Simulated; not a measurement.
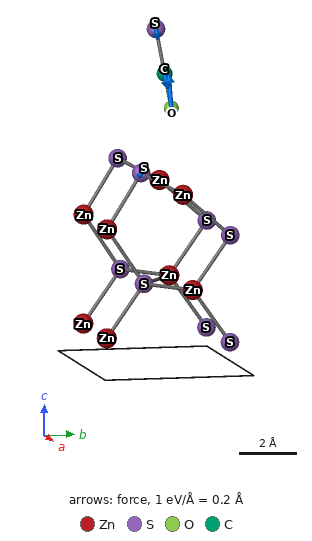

Starting geometry of a slab of composition Zn₈CS₉O (cut from the F-43m phase) with the computed forces as blue arrows. The picture is a ball-and-stick view of the cell of the calculation, outlined in the plane, without the vacuum (origin shifted), seen slightly off an axis.

Case: 1 COS a cell, tilted, over a bridge Zn-Zn site. The slab is the (1 1 0) face of ZnS with COS on it. 8 atoms are held fixed.

All numbers below come from an electronic-structure code, DFT PBE+D3(BJ), scalar-relativistic, plane waves, PAW. (plane-wave cutoff 420 eV; k-point mesh 2 × 3 × 1; occupations gaussian; smearing width 0.05 eV; no spin polarisation; dipole correction; atoms relaxed in a fixed cell; force threshold 0.04 eV/Å; at most 100 steps)

Is this structure relaxed? If not, where do the atoms go?

Answer. It isn't relaxed: the largest force vector, on the O atom, is 6.15 eV/Å. The final displacements have little in common with the starting forces (cosine between the two patterns 0.28). The largest move is that of an S atom, 4.17 Å at 40° to the normal (−c side). Largest moves by element: S 4.17 Å, C 2.33 Å, O 1.74 Å, Zn 0.12 Å. The lattice vectors keep their values. Near-neighbour distances that change, for instance: S–Zn 5.824 → 2.847 Å, C–O 1.237 → 1.165 Å, C–S 1.611 → 1.574 Å, S–Zn 2.272 → 2.285 Å. Bond angles that change, for instance: Zn–S–Zn 92.8° → 96.5°, Zn–S–Zn 95.9° → 99.3°, Zn–S–Zn 92.8° → 95.6°. Over 37 accepted moves (39 points after the start) the energy falls by 0.934 eV per cell of the calculation. The largest force component left free by the constraints goes from 6.1 to 0.013 eV/Å. The line search rejected the trial step at point 17 of the run, counted from 0. 1 step only repeated the SCF at the same geometry. Cost: 14 min on 4 threads of Arm Neoverse V1 (shared host), peak memory 1.9 GiB.

Limits of the set-up: the periodic images lie only 5.4 Å apart, so the values are limited by the cell's size.
